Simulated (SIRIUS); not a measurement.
# CdO: 7 runs along one coordinate

System: CdO (2 atoms in the cell).
Method: Kohn-Sham DFT of a periodic cell, PBEsol, dojo-sr-pbesol-0.4.1-standard, no spin polarisation (SIRIUS 7.10.0).

The 7 runs differ only in the geometry, by an even scaling of the cell at fixed fractional positions. The structure derives from an entry of the Crystallography Open Database.

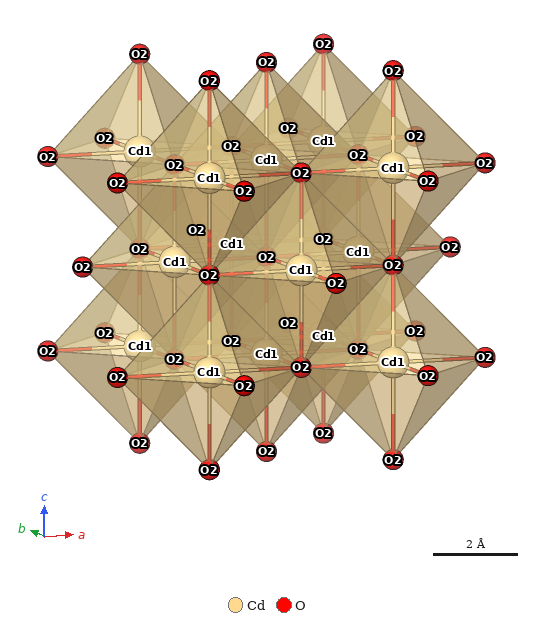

Figure 1. The structure of run 4 (polyhedral view of the cell 4 times as large as that of the calculation, set on its symmetry axes, seen slightly off an axis; polyhedra are completed across the faces of the cell; atoms are numbered from 1 in the order of the input).

### Input of run 4
```
{
  "control": {
    "processing_unit": "cpu",
    "verbosity": 2,
    "num_bands_to_print": 21,
    "print_forces": true,
    "print_stress": true
  },
  "parameters": {
    "electronic_structure_method": "pseudopotential",
    "xc_functionals": ["XC_GGA_X_PBE_SOL", "XC_GGA_C_PBE_SOL"],
    "gk_cutoff": 10.1,
    "pw_cutoff": 20.2,
    "ngridk": [10, 10, 10],
    "shiftk": [0, 0, 0],
    "smearing": "fermi_dirac",
    "smearing_width": 0.0018374661,
    "num_bands": 21,
    "num_mag_dims": 0,
    "num_dft_iter": 100,
    "energy_tol": 1e-08,
    "density_tol": 1e-06
  },
  "iterative_solver": {
    "type": "davidson",
    "min_tolerance": 1e-09,
    "tolerance_scale": [0.1, 0.25]
  },
  "mixer": {
    "type": "anderson",
    "beta": 0.7,
    "max_history": 8
  },
  "settings": {
    "tol_ne": 1e-10,
    "pseudo_grid_cutoff": 6.5
  },
  "unit_cell": {
    "lattice_vectors": [
      [0.0, 0.707106781187, 0.707106781187],
      [0.707106781187, 0.0, 0.707106781187],
      [0.707106781187, 0.707106781187, 0.0]
    ],
    "lattice_vectors_scale": 6.2789831012,
    "atom_coordinate_units": "lattice",
    "atom_types": ["Cd", "O"],
    "atom_files": {
      "Cd": "Cd.json",
      "O": "O.json"
    },
    "atoms": {
      "Cd": [
        [0.0, 0.0, 0.0]
      ],
      "O": [
        [0.5, 0.5, 0.5]
      ]
    }
  }
}
```

Command:
```bash
upf_to_json Cd.upf
upf_to_json O.upf
OMP_NUM_THREADS=1 sirius.scf --input=sirius.json --output=out.json --task=0
```

Lattice vectors (Å) and fractional positions of run 4:
```
   0.000000    2.349500    2.349500
   2.349500    0.000000    2.349500
   2.349500    2.349500    0.000000
Cd  0.000000  0.000000  0.000000
O   0.500000  0.500000  0.500000
```

Run 6 has the same physical settings and fractional positions; its lattice vectors (Å) are:
```
   0.000000    2.380418    2.380418
   2.380418    0.000000    2.380418
   2.380418    2.380418    0.000000
```

### Results, with one run withheld

| run | volume per atom (Å³) | free energy per atom, from the lowest run given (meV) | pressure (GPa) |
| --- | --- | --- | --- |
| 1 | 12.191 | 19.81 | 9.37 |
| 2 | 12.451 | 7.63 | 5.58 |
| 3 | 12.710 | 1.23 | 2.21 |
| 4 | 12.970 | 0.00 | −0.79 |
| 5 | 13.229 | 3.35 | −3.46 |
| 6 | 13.488 | ? | ? |
| 7 | 13.748 | 21.85 | −7.95 |

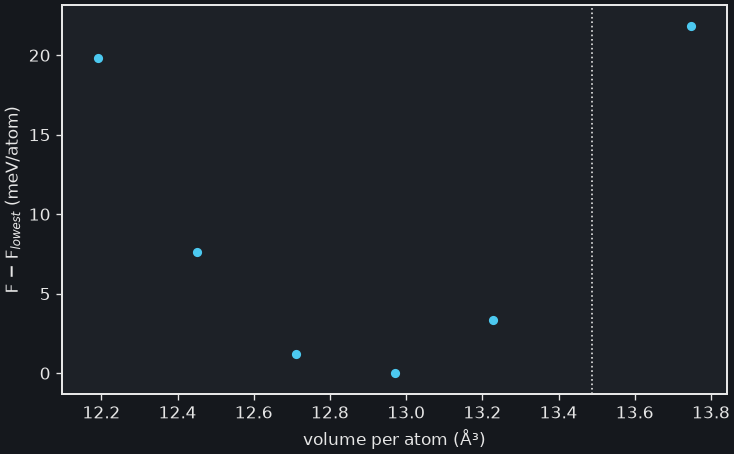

Figure 2. Free energy per atom of the runs given; the dotted line marks run 6.

Estimate the energy of run 6 from the others.

A cubic polynomial in V^(−2/3) (the Birch–Murnaghan form), fitted to the 6 runs given, misses them by at most 0.01 meV per atom. With x = V^(−2/3) − 0.18212 Å⁻², it reads F = −0.086949 + 293.95 x + 3.9805e+05 x² + 8.2229e+05 x³ (meV per atom). At run 6 it gives 10.76 meV per atom, and the run itself gives 10.78. The slope of the fit gives a pressure −dF/dV of −5.75 GPa there, and the run prints −5.83 GPa. The two needn't agree exactly: the fit is approximate, and the printed stress is taken on a finite basis. The fit has its minimum at 12.906 Å³ per atom, where V d²F/dV² gives 145 GPa: the bulk modulus at this level, since symmetry fixes the shape and the positions.

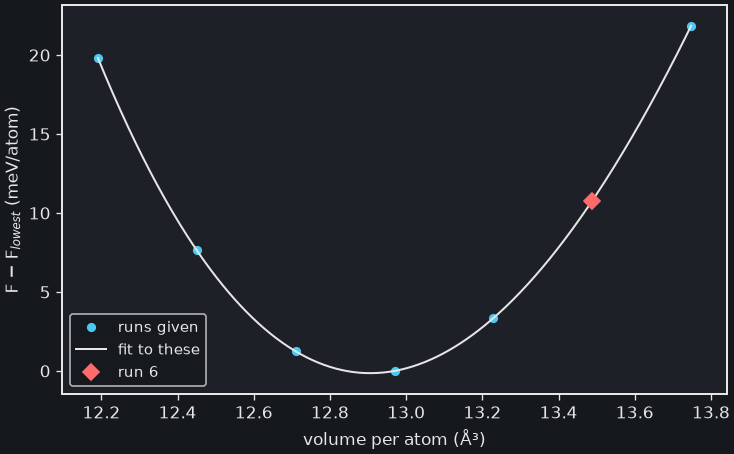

Figure 3. The fit and the withheld run.

### Some lines of the output (run 6)
```
[...]
[find] Total energy                   :    -191.68842719 (Ha),    -383.37685437 (Ry)
[find] Free energy (E-TS)             :    -191.68844767 (Ha),    -383.37689535 (Ry)
[find] Efermi                         :       0.44298376
[find] Total energy                   :    -191.68842835 (Ha),    -383.37685670 (Ry)
[find] Free energy (E-TS)             :    -191.68844882 (Ha),    -383.37689764 (Ry)
[find] Efermi                         :       0.44273837
[find] Total energy                   :    -191.68842841 (Ha),    -383.37685681 (Ry)
[find] Free energy (E-TS)             :    -191.68844887 (Ha),    -383.37689775 (Ry)
[find] Efermi                         :       0.44271518
[find] Total energy                   :    -191.68842841 (Ha),    -383.37685682 (Ry)
[find] Free energy (E-TS)             :    -191.68844888 (Ha),    -383.37689776 (Ry)
[find] Efermi                         :       0.44271127
[find] Efermi                         :       0.44271304
[find] Efermi                         :       0.44271522
```

Timing: 7 timed runs behind this (PBEsol single point; inputs of 2 atoms) took 82 to 87 s of wall time each (median 85 s), on one thread of Arm Neoverse V1. The hosts were shared with other jobs.
